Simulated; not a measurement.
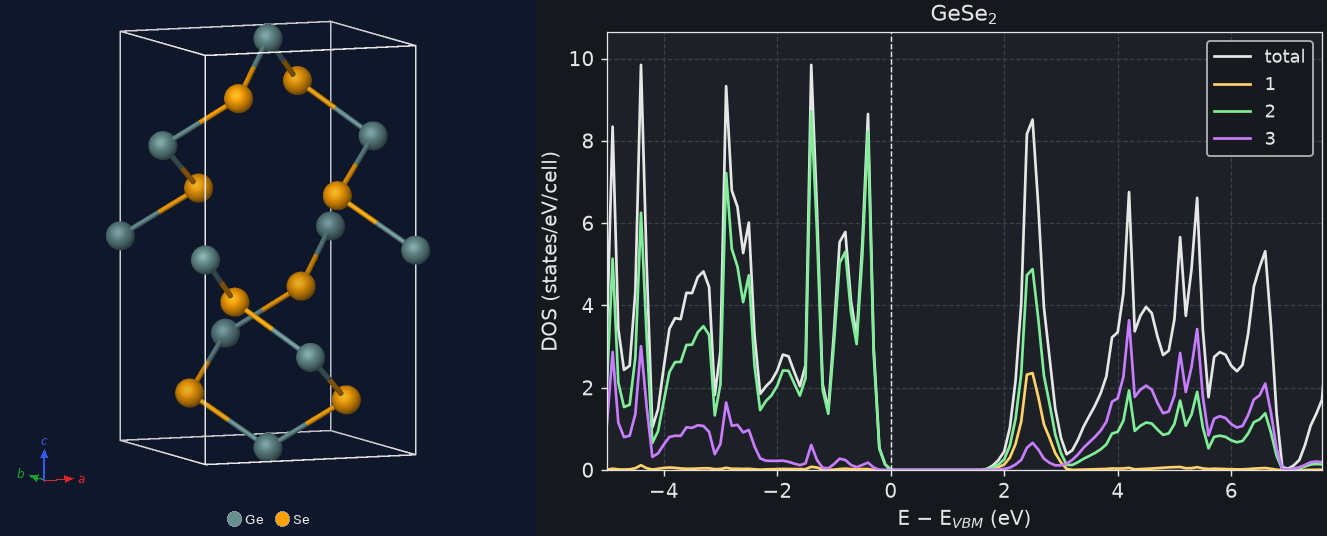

Density of states, beside the structure. Energies are counted from the top of the valence band. The partial curves are projected on Löwdin-orthogonalised atomic shells.

Structure: GeSe₂, space group I-4, 6 atoms in the cell, GeSe2 type.

Computed with an electronic-structure code: DFT PBE0 form with exact-exchange fraction from the inverse dielectric constant, scalar-relativistic, plane waves, PAW, no spin polarisation, 4×4×4 k mesh, 420 eV cutoff.

### The numbered curves are projections. Which is which? The candidates: Ge 4p, Ge 4s, Se 4p.

1 is Ge 4s; 2 is Se 4p; 3 is Ge 4p.

### Metal or insulator, going by the density of states?

There is a gap; over the k points computed it is 1.59 eV.

The run behind this (6 atoms in its input) took 4.9 min of wall time on 4 threads of Arm Neoverse V1, with a peak memory of 4.2 GiB. The host was shared, so the time is rough. The program was a development build.
